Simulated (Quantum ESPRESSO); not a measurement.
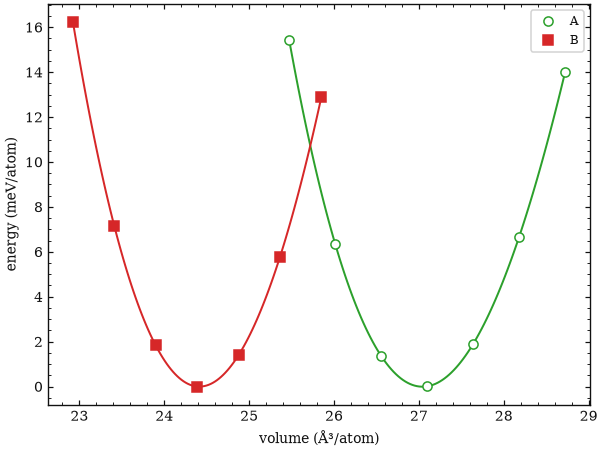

The figure compares two calculations of the energy against volume, each curve from its own zero. The first is for PbSe, space group Pm-3m (No. 221).

The cell holds 2 atoms.

Computed with Quantum ESPRESSO 7.5: plane-wave DFT, no spin polarisation; energies at scaled volumes of the given cell, shape and fractions fixed, counted from the fit's minimum, third-order Birch-Murnaghan fit. Level: PBE.

- k mesh: 7×7×7
- occupations: Fermi–Dirac
- smearing width: 0.05 eV
- potentials: SSSP 1.3 efficiency PBE
- wave cutoff: 748.3 eV
- density cutoff: 5987 eV

In the second, Se is replaced by S on all its sites, which gives PbS in the same structure.

Question: Which of A and B is the second calculation, and what did the change do?

Answer: B. The equilibrium volume falls from 27.04 to 24.41 Å³/atom (−10 %) and the bulk modulus rises from 48.3 to 52.7 GPa (+9.1 %).

For both, limits of the calculation: spin-orbit coupling left out, heavy elements.

V0 and the bulk modulus come from third-order Birch–Murnaghan fits.

Of two timed runs behind this (PBE equation of state; inputs of 2 atoms), the shorter took 3.1 min of wall time and the longer 3.8 min, on one thread of Intel Xeon Platinum 8488C (Sapphire Rapids). Launch command: `OMP_NUM_THREADS=1 pw.x -in pw.in > pw.out`. The hosts were shared with other jobs, which can slow a run.
